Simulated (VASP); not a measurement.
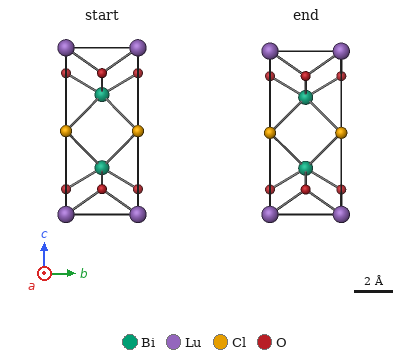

The structure of solid LuBi2ClO4 (set up in P4/mmm) before (left) and after (right) a relaxation, at one scale.

The picture is a ball-and-stick view of the cell of the calculation, seen along the a axis.

The run lets cell and atoms move.

Level of theory: VASP 6.6.1, Kohn-Sham DFT of a periodic cell, LDA, VASP PAW PBE potentials, recommended.

The input:
```
PREC     = Accurate       # precision mode
ENCUT    = 600            # plane-wave cutoff, eV
EDIFF    = 1E-7           # SCF threshold, eV
ISMEAR   = 0              # smearing method
SIGMA    = 0.02           # smearing width, eV
LREAL    = False          # projectors in reciprocal space
LASPH    = True           # aspherical terms in the spheres
NELM     = 100            # most SCF steps
ALGO     = Normal         # electronic algorithm
ISIF     = 3              # what is computed and relaxed
LWAVE    = False          # write WAVECAR
LCHARG   = False          # write CHGCAR
GGA      = CA             # functional
IBRION   = 2              # ionic algorithm
NSW      = 60             # ionic steps
EDIFFG   = -0.01          # ionic threshold
KPAR     = 4
```

Launched with:
```bash
cat potpaw_PBE.64/Bi_d/POTCAR potpaw_PBE.64/Lu/POTCAR potpaw_PBE.64/Cl/POTCAR potpaw_PBE.64/O/POTCAR > POTCAR
mpirun -np 4 vasp_std > vasp.out
```

Summarise the run.

Answer. The largest moves relative to the cell, 0.021 Å, are those of Bi atoms. By element the largest moves are Bi 0.021 Å, O 0.006 Å. Cl and Lu stay in place. Cell: a = b 3.823 → 3.787 Å (−0.9 %), c 8.856 → 8.676 Å (−2.0 %). Volume −3.9 %. Some distances before and after: Bi–Cl 3.329 → 3.273 Å, Lu–O 2.338 → 2.311 Å, Bi–O 2.226 → 2.206 Å. The space group stays P4/mmm (No. 123). Over 11 geometry steps the energy falls by 7.4 meV per atom. The largest force component goes from 0.34 to 0.0054 eV/Å. Pressure: −4.11 GPa at the start and 0.00 GPa at the end. At step 1 the optimiser overshot: the energy rose above the start, and later steps came back.

The LDA cell relaxation behind this (8 atoms in its input) needed 6.9 min on 4 MPI ranks of Intel Xeon Platinum 8488C (Sapphire Rapids). The host was shared with other jobs, which can slow a run.
